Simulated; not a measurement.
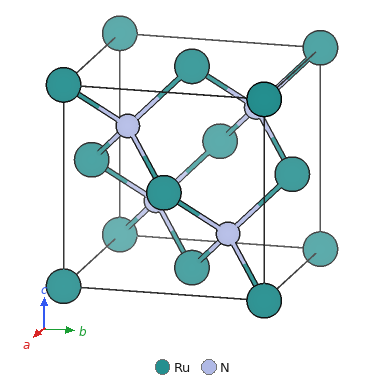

System: RuN, space group F-43m (No. 216). The picture shows the conventional cell.

Starting cell:
```
CELL_PARAMETERS angstrom
0.00000 2.28214 2.28214
2.28214 0.00000 2.28214
2.28214 2.28214 0.00000
ATOMIC_POSITIONS crystal
Ru 0.00000 0.00000 0.00000
N 0.75000 0.75000 0.75000
```

Method: volume and cell lengths of one structure relaxed by several density functionals; plane waves with PAW datasets, Γ-centred k mesh. All runs: no spin polarisation.

- occupations: Gaussian
- smearing width: 0.1 eV

The space group named is that of the starting cell.

Predict the volume by functional. The cases: PBE; PBE+D3(BJ); PBEsol.

PBEsol gives 11.384 Å³/atom, PBE+D3(BJ) 11.550 Å³/atom and PBE 11.753 Å³/atom.

```json
{"functional": "PBE", "volume (Å³/atom)": "11.753"}
{"functional": "PBE+D3(BJ)", "volume (Å³/atom)": "11.550"}
{"functional": "PBEsol", "volume (Å³/atom)": "11.384"}
```

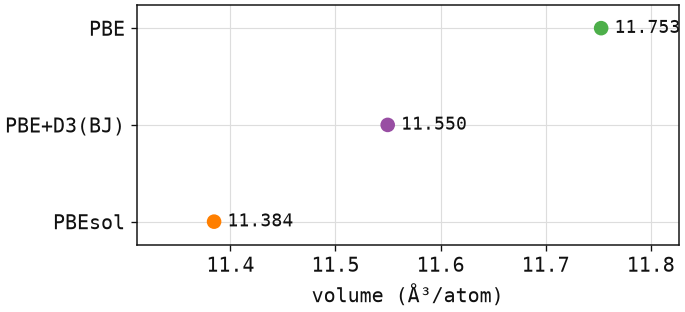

Keep in mind: no spin polarisation, a magnetic state may lie lower.

Wall times with 2 atoms in the input, where recorded: PBE+D3(BJ) cell relaxation, 23 s; PBE cell relaxation, 23 s; PBEsol cell relaxation, 32 s. They ran on one thread of Arm Neoverse V1. Each time covers all that its run computed. The hosts were shared, so the times are rough. The program was a development build.
